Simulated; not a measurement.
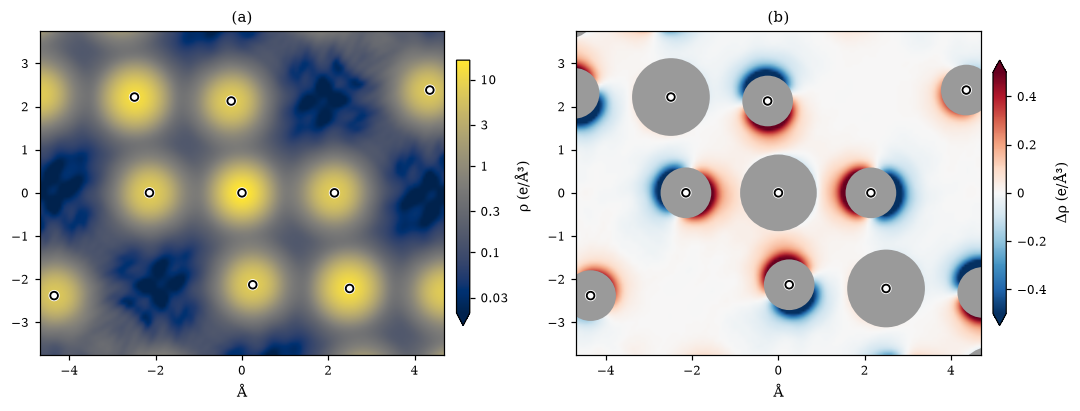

A point defect in Zn3InGaO6, in a 44-site supercell (relaxed): (a) valence pseudo-density and (b) its difference from the perfect crystal, on a plane through the defect site (centre) and two of its neighbours; periodic copies of the defect may show near the edges. Circles mark nuclei; grey discs cover the cores in (b).

Host space group R3m; k mesh 2×2×1, Gaussian smearing of 0.05 eV; spin-polarised. The host cell comes from a database of computed structures, not from a measurement. Periodic copies of the defect are only 6.7 Å apart, so its states may overlap. The defect started at one place with small seeded moments; other sites and spin states weren't tried.

Theory: DFT PBE, scalar-relativistic, plane waves, PAW.

> Which defect is it: interstitial Li, an indium vacancy or Sn on an indium site?

Sn on an indium site: the site holds an atom whose density differs from that of its host twins. Counted by group (filled d shells left out), the cell holds 1 valence electron more than the perfect one, and no moment. The electron count is odd, yet no moment remains: both spins share partly filled bands (by smearing, or filled at some k-points only), which isn't shown to be the ground state.

Cost: 3 timed runs behind this (inputs of 44 atoms) needed 11 s to 3.5 min of wall time each, on 4 threads of AMD EPYC 7R43 (Zen 3). Launch command: `dft run input.yaml --threads 4 --pin off --max-ram 10240MiB --backend cpu --events-out ev --progress --plain --runs-dir out`. The machines were shared, and the program was a development build.
